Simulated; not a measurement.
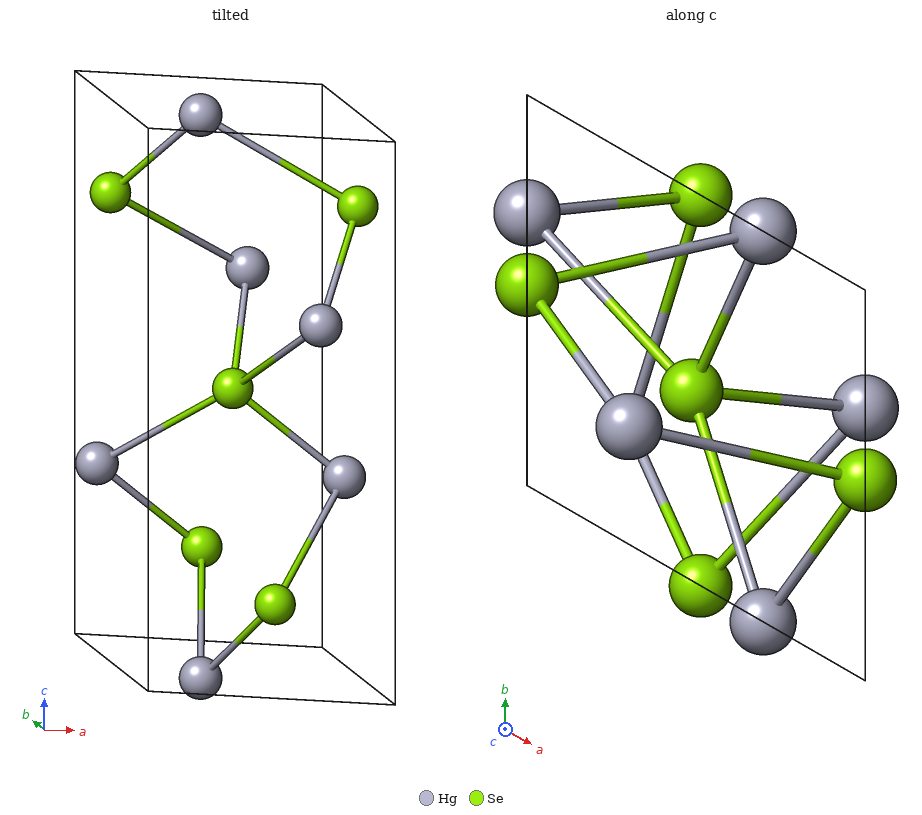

The image is a ball-and-stick drawing of a crystal, viewed slightly off an axis and along the c axis. Thin lines show the conventional unit cell, with boundary atoms drawn in all their periodic places.

Edges and angles: a = 4.30 Å, b = 4.30 Å, c = 9.81 Å, α = 90.00°, β = 90.00°, γ = 120.00°.

Bond cut-offs: Hg–Se up to 3.18 Å (cut-off distances).

### Work out the formula from the picture.

HgSe. The cell holds 3 Hg, 3 Se, counting shared atoms by their share.

### Which space group does it belong to?

P3_221 (No. 154), with Hg on 3a and Se on 3b.

It goes back to a structure listed in the Materials Project. Earlier steps of the study, as a rule a relaxation of our own, may have changed the cell and positions, so they can lie some per cent off the listed ones. The program was used for an electronic-structure calculation on it.

Cost: the HSE06 single point behind this (6 atoms in its input) took 1.8 min (wall time) on 4 threads of Intel Xeon 6975P-C (Granite Rapids), with a peak memory of 3.2 GiB. The host was shared with other jobs. The program was a development build.
